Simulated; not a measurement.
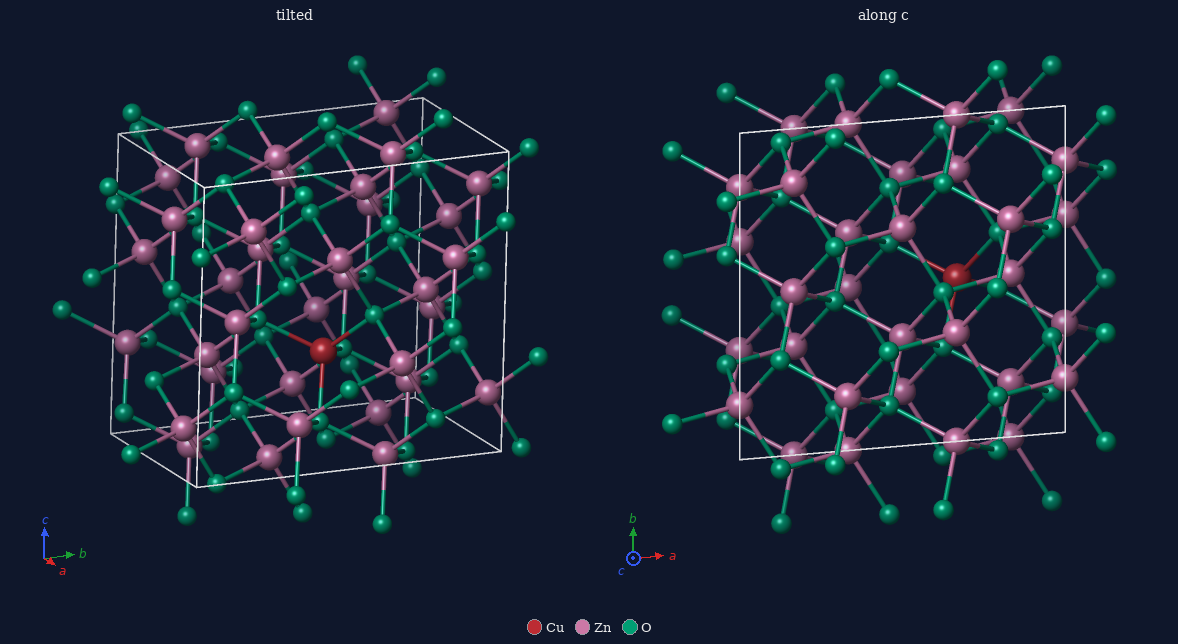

Drawn in the ball-and-stick manner and seen slightly off an axis and along the c axis. The parallelepiped is the simulation cell. Some atoms of the next cells are drawn as well.

- This is Zn₂₃CuO₂₄.
- Space group R3 (No. 146), lattice rhombohedral (trigonal R).
- The cell has 48 atoms, namely 23 Zn, 1 Cu, 24 O.
- Around each Cu lie four O in a tetrahedral arrangement. About every Zn there are four O in a tetrahedral arrangement.
- Numbers of contacts at bonding distance: O 4.
- The bonds build a three-dimensional framework.

The initial geometry was a structure listed in the Materials Project, repeated into a supercell with a point defect put in. The atoms were relaxed in a fixed cell with DFT PBE, scalar-relativistic, plane waves, PAW.

A run of the PBE relaxation behind this (48 atoms in its input) took 1.8 min on 4 threads of Arm Neoverse V2, with a peak memory of 3.1 GiB. The host was shared, so the time is rough. The program was a development build.
